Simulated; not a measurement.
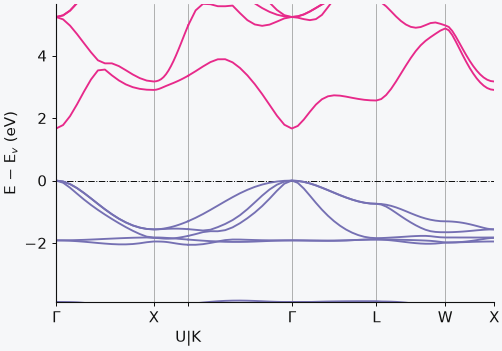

Band structure. Energies are counted from the top of the valence band.

Which system does the plot belong to?
A. TiO, space group P-6m2, 2 atoms in the cell; r2SCAN
B. AlNi3, space group Fm-3m (No. 225), 4 atoms in the cell; r2SCAN, no spin polarisation
C. CuI, space group F-43m (No. 216), 2 atoms in the cell; r2SCAN

C. The material is gapped. The gap along this path is 1.67 eV and direct: both edges lie at Γ. Three bands meet at the valence-band top at Γ: it is triply degenerate (spin aside). The top valence band spans 1.6 eV and the lowest conduction band 3.2 eV. A face-centred cubic lattice: the path Γ–X–U|K–Γ–L–W–X runs through the special points of its Brillouin zone.

Method: DFT r2SCAN, scalar-relativistic, plane waves, PAW, no spin polarisation, 8×8×8 k mesh, 500 eV cutoff.

Spin-orbit coupling is left out, which matters for I.

Run times: 3 timed runs behind this (inputs of 2 to 4 atoms) needed 52 s to 1.7 min of wall time each, on one thread of various Arm Neoverse and Intel Xeon processors. The hosts were shared, so the times are rough. The program was a development build.
